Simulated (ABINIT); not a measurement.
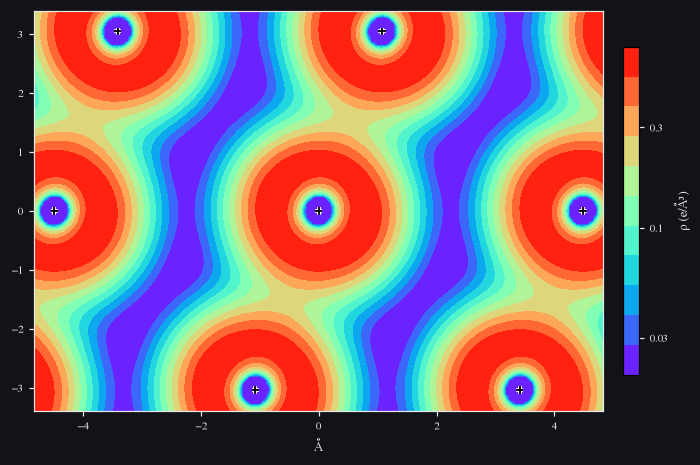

The valence charge density (pseudo) on a plane through atoms (crosses mark nuclei in the plane).

All numbers below come from Kohn-Sham DFT of a periodic cell, PBE, JTH PAW PBE v2.0 in ABINIT 10.8.3.

Candidates:
A. Ge, a = 5.15 Å, b = 5.15 Å, c = 2.79 Å, α = 90.00°, β = 90.00°, γ = 90.00°. Space group I4₁/amd; a cell that goes back to a database of computed crystals (as listed there, or changed since), not necessarily the ambient phase; computed pressure about 2 GPa in this cell.
B. I, a = 4.38 Å, b = 4.73 Å, c = 7.82 Å, α = 90.00°, β = 90.00°, γ = 90.00°. Space group Fmmm; a cell that goes back to a database of computed crystals (as listed there, or changed since), not necessarily the ambient phase.

> Which candidate gave the map?

Candidate B: I on the (111) plane of the conventional cell, which holds I. I–I (3.23 Å): ρ at the midpoint is about 0.22 e/Å³.

Time and hardware: of two timed runs behind this (PBE single point), the shorter took 4.3 s of wall time and the longer 11 s, on one thread of Arm Neoverse V2. Launch command: `abinit run.abi > log 2>&1`. The hosts were shared, so the times are rough.
